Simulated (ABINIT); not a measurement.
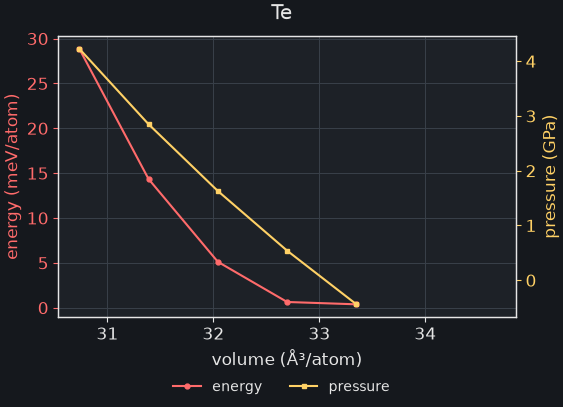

The picture above shows the energy and pressure against volume for Te, space group C2/m (No. 12).

Cell as given: a = 4.383 Å, b = 4.383 Å, c = 5.977 Å, α = 90.79°, β = 90.79°, γ = 58.70°; 3 atoms.

How it was computed, with ABINIT 10.8.3: plane-wave DFT, no spin polarisation; energies at scaled volumes of the given cell, shape and fractions fixed, counted from the fit's minimum, third-order Birch-Murnaghan fit. Level: PBE.

k mesh 7×7×5; occupations Fermi–Dirac; smearing width 0.05 eV; potentials JTH PAW PBE v2.0; wave cutoff 408.2 eV; program settings ecut fine grid 816.342 eV.

The points at volume 34.00 Å³/atom and 34.66 Å³/atom are left out of the plot. What values does the calculation give there?

```
volume (Å³/atom)  energy (meV/atom)  pressure (GPa)
           34.00               3.90           -1.32
           34.66              10.79           -2.09
```

Limits of the calculation: pressures at fixed basis lie under the slope of the energies; the atomic fractions, and in a volume scan the shape, are frozen while scaling, which makes layered, chain and framework solids too stiff.

Time and hardware: the PBE equation of state behind this (3 atoms in its input) took 4.9 min of wall time on one thread of Arm Neoverse V1. The command was `abinit run.abi > log 2>&1`. The host was shared with other jobs.
